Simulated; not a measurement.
A periodic structure is given below.

```
CELL_PARAMETERS angstrom
5.75461 0.00000 0.00000
0.00000 5.75461 0.00000
-2.87730 0.00000 2.87730
ATOMIC_POSITIONS crystal
In 0.50000 0.50000 0.00000
As 0.92180 0.50000 0.94787
In 0.00000 0.00000 0.00000
As 0.42180 0.00000 0.94787
```

### Give a crystallographic description of this input.

The structure is one of InAs. The symmetry is that of Cm (No. 8), on a base-centred monoclinic lattice. One cell contains 2 In, 2 As, 4 atoms in all. Each In atom has six As in a distorted octahedral arrangement at 2.58 to 3.18 Å around it. Each As atom has six In in a distorted octahedral arrangement at 2.58 to 3.18 Å around it. The bonds build a three-dimensional framework.

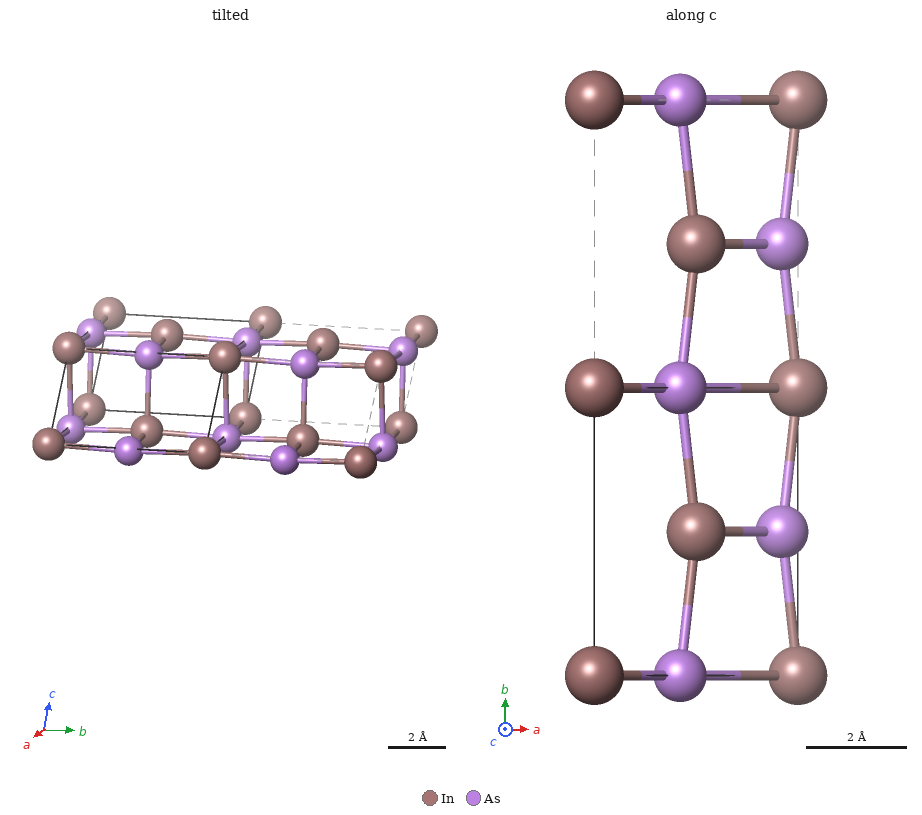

Drawn in the ball-and-stick manner and seen slightly off an axis and along the c axis. 1×2×1 cells are drawn; the solid outline is the conventional unit cell. Colours: indium brown, arsenic purple.

It goes back to a structure listed in the Materials Project. The cell was then strained or its atoms displaced on purpose. A calculation with the program used it as input.

At this level of theory the cell isn't at rest (force components up to 0.9 eV/Å), so its distances can differ from those at equilibrium, the more so the softer the solid.

The PBE single point behind this (2 atoms in its input) needed 38 s on one thread (processor not recorded). Command: `dft run input.yaml --threads 1 --pin off --max-ram 1228MiB --backend cpu --events-out ev --progress --plain --runs-dir out`. The program was a development build.
